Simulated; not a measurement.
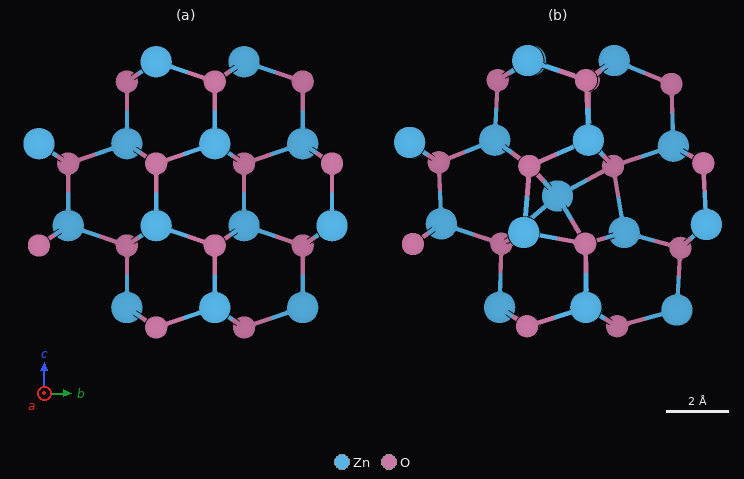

Left: perfect ZnO. Right: the same region with one point defect, after relaxing the atoms in a supercell of 48 sites. A ball-and-stick model of the atoms within 5.4 Å of one point, in a slice 4.2 Å thick across the line of sight, seen along the a axis.

Method: DFT PBE, scalar-relativistic, plane waves, PAW. Set-up: plane-wave cutoff 420 eV; k-point mesh 2 × 2 × 2; occupations gaussian; smearing width 0.01 eV; mesh shifted by (0.5, 0.5, 0.5); no spin polarisation. The cell is small and the k-mesh coarse, so the numbers are rough. A uniform background neutralises the charged cell. The axes drawn are those of the host's conventional cell.

What kind of defect was made?

Answer. An extra zinc atom is put between the host's atoms (an interstitial).

The charge state of the cell is +2.

How does the lattice respond?

Answer. The Zn atom starts at a place that has, in the undisturbed host, about 3 O at 2.10 Å, 6 Zn at 2.19 to 2.45 Å around it and ends with 6 O at 2.04 to 2.38 Å. Of the host's atoms, a zinc atom moves furthest from its site, by 0.38 Å.

Wall-clock times, where recorded: PBE single point (48 atoms), 22 s; PBE relaxation (49 atoms), 74 s. They ran on 4 threads of Arm Neoverse V1. Each time covers all that its run computed. The machines were shared, and the program was a development build.
